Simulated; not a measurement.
KBr: several calculations on one system

**1. One mode**

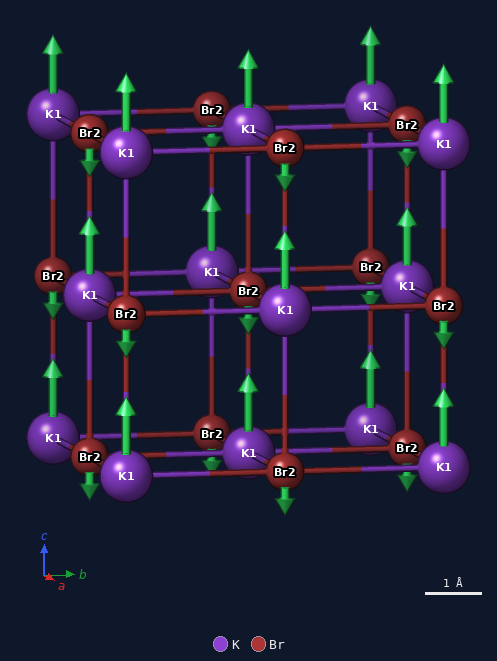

One vibrational mode of a crystal of KBr relaxed at 12 GPa at the zone centre. The green arrows give the relative displacements of the atoms. Style: ball-and-stick. Shown: the conventional cell (4 times the calculation's cell), slightly off an axis. Lengths and directions refer to the drawn axes.

These are results of an electronic-structure code, DFT PBEsol, scalar-relativistic, plane waves, PAW, not measurements. Settings: plane-wave cutoff 420 eV; k-point mesh 8 × 8 × 8; occupations fixed; target pressure 12 GPa; no spin polarisation.

Frequencies are those without the non-analytic (LO–TO) term.

### What mode is this, and where does it lie in the spectrum?

This is the T₁u mode (triply degenerate; one member of the set is drawn) at 216 cm⁻¹, the only optical level, infrared-active by symmetry. The K sublattice moves against the Br sublattice, along c; it stretches short Br–K bonds (2.93 Å); the kinetic energy is shared as K 67 %, Br 33 %. Its infrared intensity is 2.9 (D/Å)²/amu for the set. The value is the transverse one; the longitudinal partner lies at 244 cm⁻¹.

**2. Softest mode**

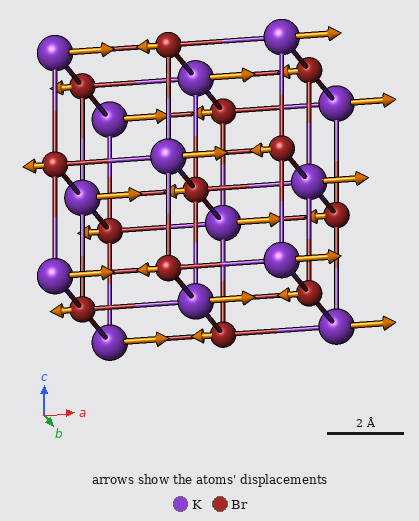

The lowest optical mode of crystalline KBr relaxed at 2 GPa, space group Fm-3m (No. 225), at the zone centre. The orange arrows give the relative displacements of the atoms. A ball-and-stick model of the conventional cell (4 times the calculation's cell), seen from a free direction. Lengths and directions refer to the drawn axes.

Theory: DFT LDA, scalar-relativistic, plane waves, PAW. Set-up: plane-wave cutoff 420 eV; k-point mesh 6 × 6 × 6; occupations fixed; target pressure 2 GPa; no spin polarisation.

Frequencies are those without the non-analytic (LO–TO) term.

Q: Is this crystal at a minimum with respect to the drawn distortion?

A: Yes: this softest mode has a real frequency, and so have all others here. That speaks for this wave vector alone: the rest of the zone isn't judged here. This is the T₁u mode (triply degenerate; one member of the set is drawn) at 154 cm⁻¹, the only optical level, infrared-active by symmetry. The K sublattice moves against the Br sublattice, along a; it stretches short Br–K bonds (3.10 Å); the kinetic energy is shared as K 67 %, Br 33 %. Its infrared intensity is 3.1 (D/Å)²/amu for the set. The value is the transverse one; the longitudinal partner lies at 191 cm⁻¹.

**3. Softest mode**

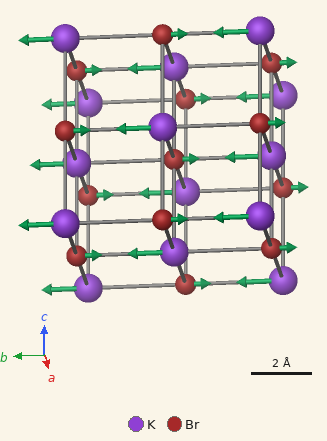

The lowest optical mode of crystalline KBr relaxed at 1 GPa, space group Fm-3m (No. 225), at the zone centre. The green arrows are the displacements of the atoms (eigenvector over the root of the mass), of arbitrary overall length and sign. Style: ball-and-stick. Shown: the conventional cell (4 times the calculation's cell), from a free direction. Lengths and directions refer to the drawn axes.

These are results of an electronic-structure code, DFT PBE, scalar-relativistic, plane waves, PAW, not measurements. Settings: plane-wave cutoff 420 eV; k-point mesh 6 × 6 × 6; occupations fixed; target pressure 1 GPa; no spin polarisation.

Frequencies are those without the non-analytic (LO–TO) term.

### Is this crystal at a minimum with respect to the drawn distortion?

Yes: this softest mode has a real frequency, and so have all others here. That speaks for this wave vector alone: the rest of the zone isn't judged here. This is the T₁u mode (triply degenerate; one member of the set is drawn) at 117 cm⁻¹, the only optical level, infrared-active by symmetry. The K sublattice moves against the Br sublattice, along b; it stretches short Br–K bonds (3.28 Å); the kinetic energy is shared as K 67 %, Br 33 %. Its infrared intensity is 3.3 (D/Å)²/amu for the set. The value is the transverse one; the longitudinal partner lies at 163 cm⁻¹.

Wall time of the runs: PBE phonon run, 21 s; PBEsol phonon run, 27 s; LDA phonon run, 34 s. They ran on one thread (processor not recorded). Launch command: `dft run input.yaml --threads 1 --pin off --max-ram 1228MiB --backend cpu --events-out ev --progress --plain --runs-dir out`. This isn't a like-for-like benchmark. The program was a development build.
